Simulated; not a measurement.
# Calculations on RhPb

**1. Relaxation**

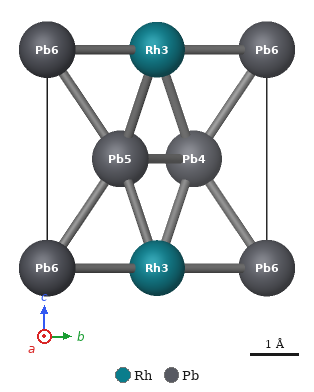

Starting structure of a crystal of RhPb (set up in P6/mmm). A ball-and-stick model of the cell of the calculation, seen along the a axis.

Case: biaxial strain in the a-b plane of -6.0 %; c and atoms relaxed.

The calculation used DFT r2SCAN, scalar-relativistic, plane waves, PAW.

Input
```yaml
crystal:
  lattice:
    - [5.3625635618, 0.0, 0.0]
    - [-2.6812817809, 4.644116274, 0.0]
    - [0.0, 0.0, 4.6197904111]
  atoms:
    - { symbol: Rh, position: [0.5, 0.0, 0.0] }
    - { symbol: Rh, position: [0.5, 0.5, 0.0] }
    - { symbol: Rh, position: [0.0, 0.5, 0.0] }
    - { symbol: Pb, position: [0.3333333333, 0.6666666667, 0.5] }
    - { symbol: Pb, position: [0.6666666667, 0.3333333333, 0.5] }
    - { symbol: Pb, position: [0.0, 0.0, 0.0] }
basis:
  ecutwfc: 500
kpoints:
  mp_grid: { grid: [6, 6, 8] }
hamiltonian:
  xc: r2scan
scf:
  occupations: { method: gaussian, width: 0.1 }
output:
  forces: true
  stress: true
  eigenvalues: true
relax:
  adjacent_minimum: "off"
  f_tol: 0.008
  max_steps: 40
  cell: { stress_tol: 0.015, fix: [a, b, gamma] }
```

Run as
```bash
dft run input.yaml --threads 1 --pin off --max-ram 2560MiB --backend cpu --events-out ev --progress --plain --runs-dir out
```

### What does the optimiser find from here?

After 3 accepted moves (4 points after the start) the energy has fallen by 5.6 meV per cell of the calculation. All forces vanish by symmetry, so only the cell relaxes. Pressure: 15.77 GPa at the start and 14.49 GPa at the end. The SCF was repeated once at an unchanged geometry on a basis and grid sized afresh for the cell, which shifted the energy by 0.1 meV per cell of the calculation at most. The atoms keep their places relative to the cell (all moves are under 0.005 Å). Cell: a = b unchanged at 5.363 Å, c 4.620 → 4.658 Å (+0.8 %). Volume +0.8 %. Among the contacts that change: Rh1–Pb4 2.781 → 2.797 Å. The space group stays P6/mmm (No. 191). Cost: 73 s on 1 thread of Intel(R) Xeon(R) 6975P-C (Granite Rapids) (shared host), peak memory 0.82 GiB.

History of the run:

| step | E − E(0), meV/atom | pressure, GPa | volume, Å³/atom | note |
| --- | --- | --- | --- | --- |
| 0 | 0.00 | 15.77 | 19.175 |  |
| 1 | -0.24 | 13.45 | 19.471 |  |
| 2 | -0.92 | 14.45 | 19.340 |  |
| 3 | -0.92 | 14.49 | 19.335 |  |
| 4 | -0.94 | 14.49 | 19.335 | same geometry, new basis |

After the run, drawn alike:

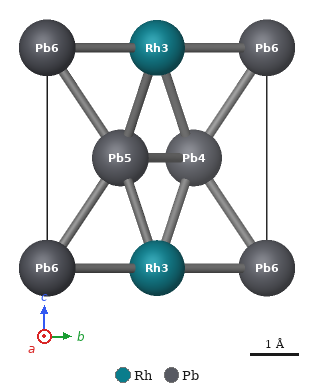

**2. Relaxation**

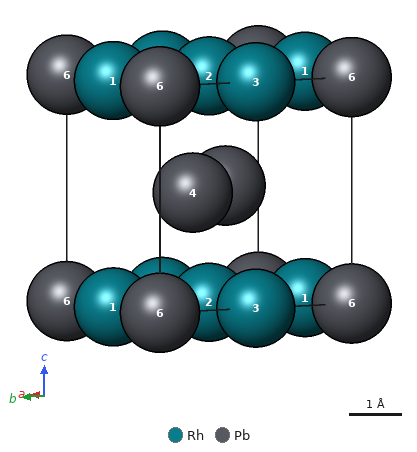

Starting structure of crystalline RhPb (set up in P6/mmm). A spheres-only model of the cell of the calculation, seen from a free direction.

Method: DFT r2SCAN, scalar-relativistic, plane waves, PAW.

The input:
```yaml
crystal:
  lattice:
    - [5.6779990289, 0.0, 0.0]
    - [-2.8389995144, 4.9172914017, 0.0]
    - [0.0, 0.0, 4.428]
  atoms:
    - { symbol: Rh, position: [0.5, 0.0, 0.0] }
    - { symbol: Rh, position: [0.5, 0.5, 0.0] }
    - { symbol: Rh, position: [0.0, 0.5, 0.0] }
    - { symbol: Pb, position: [0.3333333333, 0.6666666667, 0.5] }
    - { symbol: Pb, position: [0.6666666667, 0.3333333333, 0.5] }
    - { symbol: Pb, position: [0.0, 0.0, 0.0] }
basis:
  ecutwfc: 500
kpoints:
  mp_grid: { grid: [6, 6, 8] }
hamiltonian:
  xc: r2scan
scf:
  occupations: { method: gaussian, width: 0.1 }
output:
  forces: true
  stress: true
  eigenvalues: true
  write_density: true
  write_potential: true
  elf: true
  volumetric_format: npy
relax:
  adjacent_minimum: "off"
  f_tol: 0.005
  max_steps: 80
  cell: { stress_tol: 0.05 }
```

Command:
```bash
dft run input.yaml --threads 1 --pin off --max-ram 2560MiB --backend cpu --events-out ev --progress --plain --runs-dir out
```

> Where does the relaxation end?

The atoms keep their places relative to the cell (all moves are under 0.005 Å). Cell: a = b 5.678 → 5.705 Å (+0.5 %), c 4.428 → 4.459 Å (+0.7 %). Volume +1.7 %. Some distances before and after: Rh1–Pb4 2.755 → 2.772 Å, Rh1–Rh2 2.839 → 2.852 Å, Rh1–Pb6 2.839 → 2.852 Å. The space group stays P6/mmm (No. 191). The energy falls by 13.7 meV per cell of the calculation in 2 accepted moves (4 points after the start). All forces vanish by symmetry, so only the cell relaxes. The pressure goes from 2.14 to 0.00 GPa. The line search rejected the trial step at point 1 of the run, counted from 0. At 1 point the geometry stayed and the basis and grid were re-selected for the new cell (energy shift of 0.2 meV per cell of the calculation at most each time). Cost: 80 s on 1 thread of Intel(R) Xeon(R) 6975P-C (Granite Rapids), with other jobs on the host, peak memory 0.91 GiB.

**3. A change**

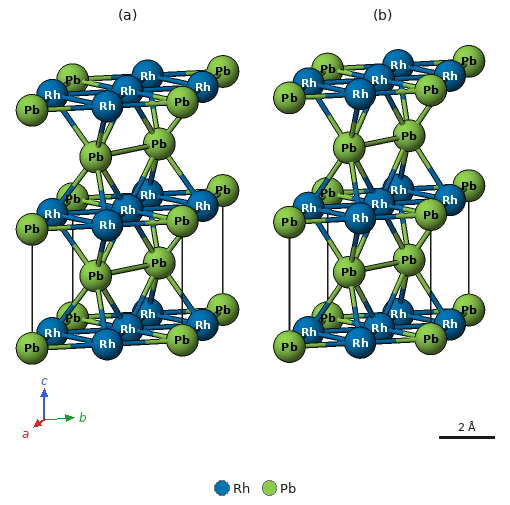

Left: crystalline RhPb (set up in P6/mmm). Right: the same structure after one change, at the same scale. A ball-and-stick model of the cell of the calculation, repeated 1 × 1 × 2 with one cell outlined, seen slightly off an axis.

All numbers below come from DFT r2SCAN, scalar-relativistic, plane waves, PAW. (plane-wave cutoff 500 eV; k-point mesh 6 × 6 × 8; occupations gaussian; smearing width 0.1 eV; no spin polarisation)

Q: Which change leads from the left to the right?

A: Biaxial strain in the a–b plane, −6.0 %, is applied. The c axis and the atoms are relaxed.

Q: How do the computed properties respond?

A: The energy rises by 152 meV per atom. Pressure: 0.0 GPa before, 14.5 GPa after. The principal stresses (compression positive) are 0.0 GPa along c and 21.7 GPa across it. The volume changes by −7.7 %, with a = b 5.705 → 5.363 Å (−6.0 %), c 4.459 → 4.658 Å (+4.5 %). No atom moves by more than 0.005 Å relative to the cell. Among the bonded contacts that change: Pb–Pb 3.294 → 3.096 Å, Pb–Rh 2.852 → 2.681 Å, Rh–Rh 2.852 → 2.681 Å, Pb–Rh 2.772 → 2.797 Å. The space group stays P6/mmm (No. 191).

**4. Series**

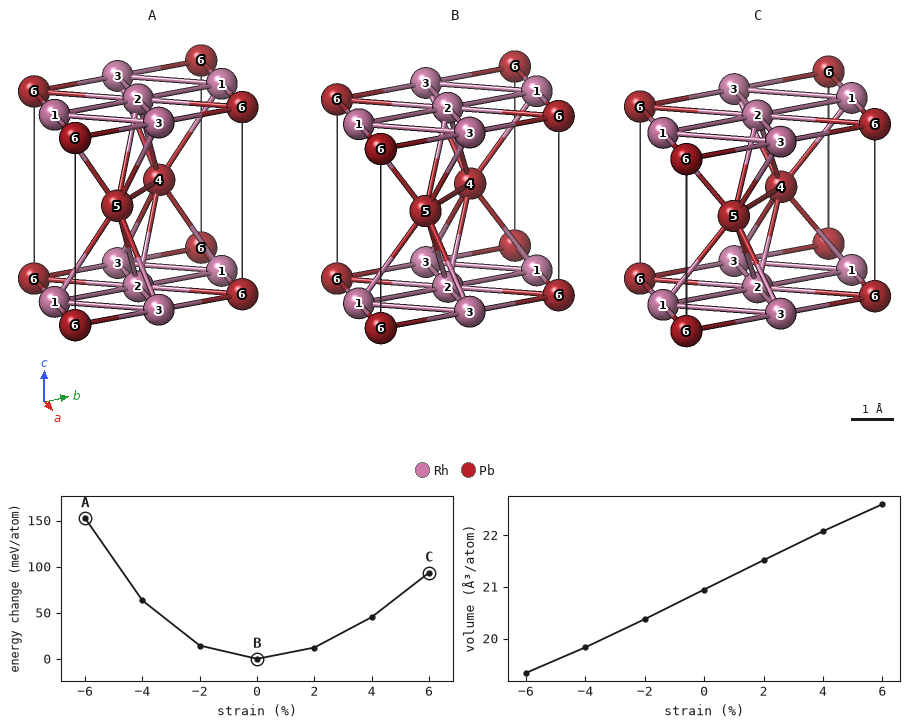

Members of a series of calculations on a crystal of RhPb (set up in P6/mmm), marked on the first curve. A ball-and-stick model of the cell of the calculation, seen slightly off an axis.

Method: DFT r2SCAN, scalar-relativistic, plane waves, PAW. Set-up: plane-wave cutoff 500 eV; k-point mesh 6 × 6 × 8; occupations gaussian; smearing width 0.1 eV; no spin polarisation.

**Which kind of strain is it, and how does the structure respond?**

Biaxial strain in the a–b plane, c and atoms relaxed. A (strain −6.0 %): energy change 152 meV/atom, volume 19.33 Å³ per atom. B (strain 0.0 %): energy change 0.0 meV/atom, volume 20.95 Å³ per atom. C (strain 6.0 %): energy change 93.5 meV/atom, volume 22.60 Å³ per atom. The rest compares A with C. The drawn cell changes as follows: a = b 5.363 → 6.047 Å (+12.8 %), c 4.658 → 4.281 Å (−8.1 %); the volume changes by +16.9 %. Some distances before and after: Pb–Pb 3.096 → 3.491 Å, Rh–Rh 2.681 → 3.024 Å, Pb–Rh 2.681 → 3.024 Å.
